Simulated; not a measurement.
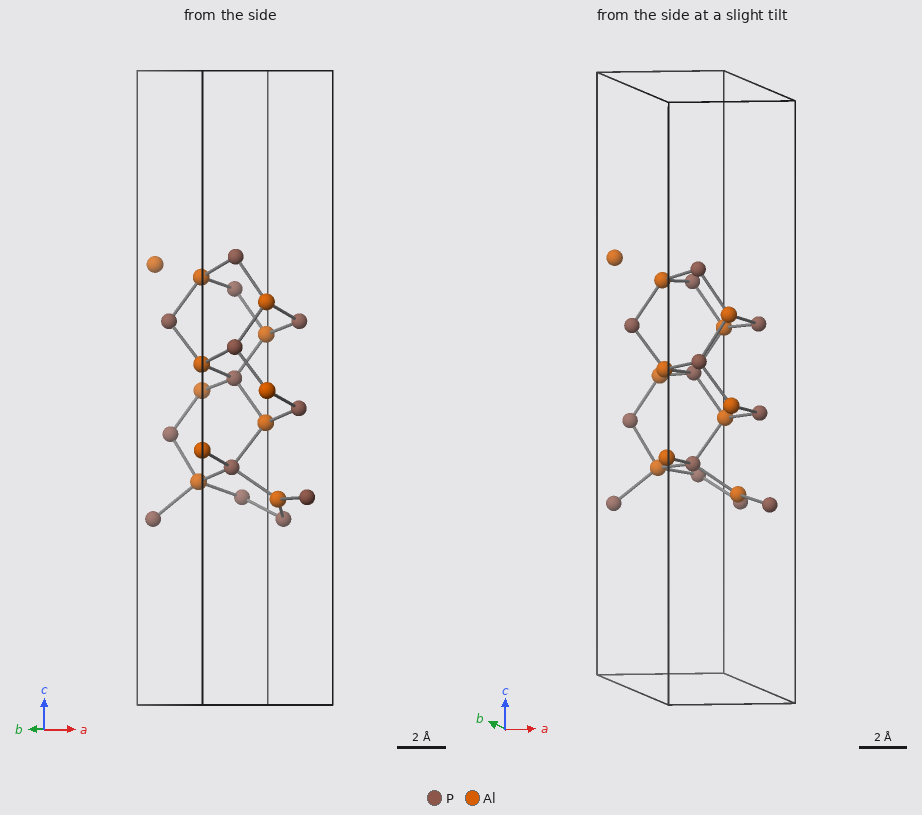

A ball-and-stick picture of a periodic slab, seen from the side and from the side at a slight tilt. The surface normal points up in side views; the box is the simulation cell.

The cell holds 10 Al, 10 P. The slab was cut from bulk AlP (F-43m).

Q: Give the thickness from the bottom atom to the top atom.

A: About 11 Å from the lowest to the highest atom, with about 16 Å of vacuum to the next image.

Q: Give the Miller indices of the face.

A: (2 1 0).

Level of theory and settings: DFT PBEsol, scalar-relativistic, plane waves, PAW, a plane-wave cutoff of 420 eV, Brillouin-zone sampling on a 6×5×1 mesh, Gaussian smearing of 0.05 eV, no spin polarisation.

Q: What is the work function on either side?

A: 5.13 eV at the top and 4.99 eV at the bottom.

The initial geometry was a structure based on an entry of the Crystallography Open Database, from which, or from its relaxed cell, a slab was cut. The atoms were relaxed in a fixed cell with DFT PBEsol, scalar-relativistic, plane waves, PAW.

The PBEsol relaxation behind this (20 atoms in its input) took 9.8 min of wall time on 2 threads of Intel Xeon Platinum 8559C (Emerald Rapids), with a peak memory of 1.5 GiB. The host was shared, so the time is rough. The program was a development build.
